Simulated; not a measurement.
Ge$_{16}$H$_{11}$C (slab)

```
CELL_PARAMETERS angstrom
8.06015 0.00000 0.00000
-4.03007 6.98029 0.00000
0.00000 0.00000 25.54598
ATOMIC_POSITIONS crystal
Ge 0.66667 0.33333 0.37305
Ge 0.66667 0.83333 0.37305
Ge 0.16667 0.33333 0.37305
Ge 0.16667 0.83333 0.37305
Ge 0.50000 0.50000 0.40525
Ge 0.50000 0.00000 0.40525
Ge 0.00000 0.50000 0.40525
Ge 0.00000 0.00000 0.40525
Ge 0.00022 0.50043 0.50122
Ge 0.00022 0.99978 0.50122
Ge 0.50000 0.50000 0.50078
Ge 0.49957 0.99978 0.50122
Ge 0.83249 0.66624 0.53192
Ge 0.83333 0.16667 0.53170
Ge 0.33376 0.66625 0.53192
Ge 0.33375 0.16751 0.53192
H 0.66709 0.33292 0.31220
H 0.66708 0.83417 0.31220
H 0.16583 0.33291 0.31220
H 0.16667 0.83333 0.31223
H 0.82851 0.66425 0.59279
H 0.83333 0.16667 0.59263
H 0.33575 0.66426 0.59279
H 0.33574 0.17149 0.59279
C 0.16667 0.83333 0.66360
H 0.08870 0.91085 0.66427
H 0.08915 0.67785 0.66427
H 0.32215 0.91130 0.66427
```

Spin-polarised.

The calculation used DFT PBE+D3(BJ), scalar-relativistic, plane waves, PAW.

What can the converged valence pseudo-density and electron localisation function tell about the bonding?

Answer. Ge–H (1.55 Å): ρ at the midpoint is about 0.96 e/Å³; the ELF climbs to about 1 towards the hydrogen.

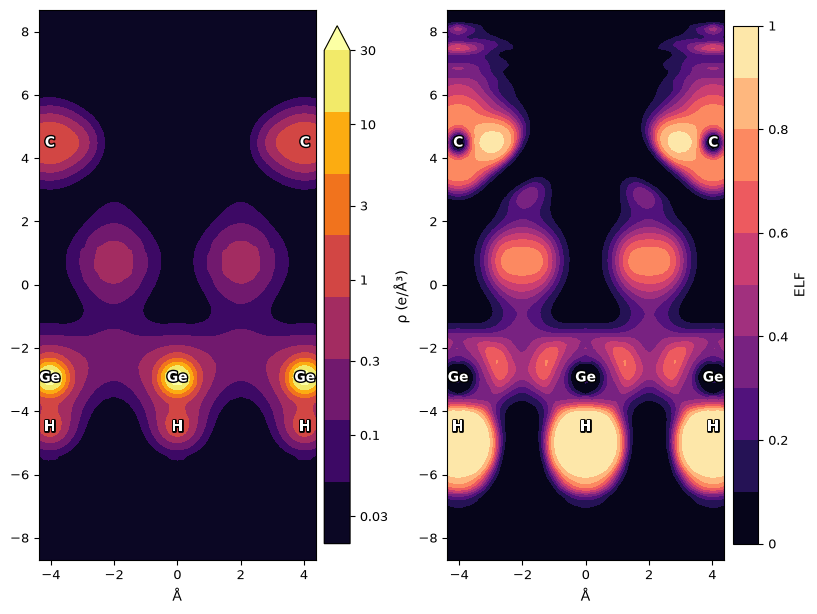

Computed valence pseudo-density and electron localisation function on the (11̄0) plane of the calculation cell, a cut from vacuum to vacuum, in this order. Atoms just off the plane (H, 0.5 Å away) can leave unmarked features too.

Core electrons are frozen (PAW), and the valence fields are smoothed inside the atomic spheres.

The PBE+D3(BJ) relaxation behind this (28 atoms in its input) took 3.8 min of wall time on 8 threads of Arm Neoverse V2, with a peak memory of 5 GiB. The command was `dft run input.yaml --threads 8 --pin off --max-ram 20480MiB --backend cpu --events-out ev --progress --plain --runs-dir out`. The host was shared, so the time is rough. The program was a development build.
